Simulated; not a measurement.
System: CoSi₂, space group Fm-3m (No. 225).

The given structure:
```
CELL_PARAMETERS angstrom
0.00000 2.67994 2.67994
2.67994 0.00000 2.67994
2.67994 2.67994 0.00000
ATOMIC_POSITIONS crystal
Co 0.00000 0.00000 0.00000
Si 0.25000 0.25000 0.25000
Si 0.75000 0.75000 0.75000
```

Calculation: biaxial strain in the xy plane and strain along z of a crystal, fractional coordinates fixed, by plane-wave density functional theory with PAW datasets, free energies less that of the undisturbed cell. Level: PBE, no spin polarisation.

- wave cutoff: 420 eV
- k mesh: 16×16×16
- occupations: Gaussian
- smearing width: 0.15 eV
- k shift: (0, 0, 0) (mesh steps)
- start: relaxed

Describe the result: the map of the energy change over strain zz and strain xx = yy. The grid: strain zz −0.05, −0.025, 0, 0.025, 0.05 ; strain xx = yy −0.05, −0.025, 0, 0.025, 0.05.

At the origin the energy is lower than all eight neighbouring grid points, so a minimum lies at or close to the given structure. The energy change is least, 0 meV/atom, at strain zz of 0 and strain xx = yy of 0, and largest, 193 meV/atom, at strain zz of −0.05 and strain xx = yy of −0.05. Near the origin the softest direction lies along strain zz, turned by about 24° so that strain xx = yy takes the opposite sign; the curvature across the valley is 8.7 times that along it.

Energy change (meV/atom); rows strain xx = yy, columns strain zz:
```csv
,-0.05,-0.025,0,0.025,0.05
-0.05,193,133,89,61,45
-0.025,83,44,21,11,12
0,27,6,0,6,21
0.025,16,10,18,37,64
0.05,41,48,67,97,133
```

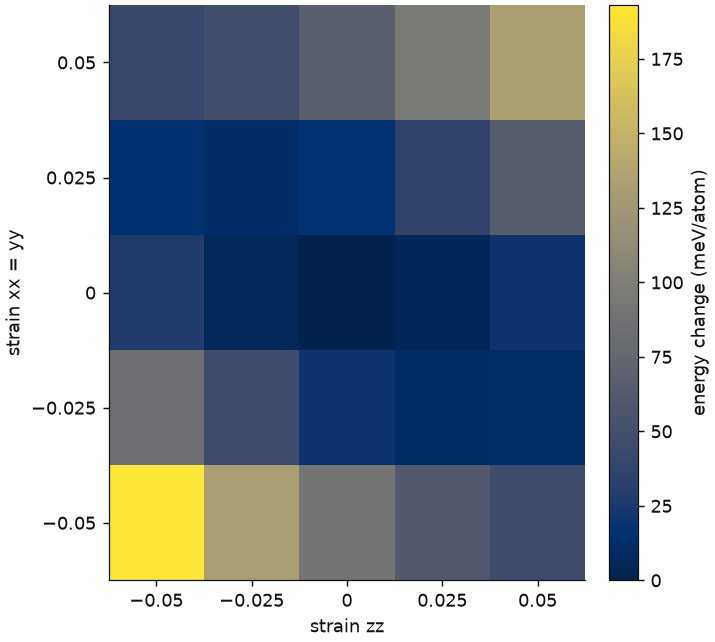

Note: no spin polarisation, a magnetic state may lie lower.

Time and hardware: 25 of the runs behind this (PBE single point; inputs of 3 atoms) took 5.2 to 21 s of wall time each (median 14 s), on 1 to 2 threads of AMD EPYC 7R43 (Zen 3) or Intel Xeon at 2.5 GHz (Skylake/Cascade Lake). Launch command of the longest: `dft run input.yaml --threads 2 --pin off --max-ram 5120MiB --backend cpu --events-out ev --progress --plain --runs-dir out`. The hosts were shared, so the times are rough. The program was a development build.
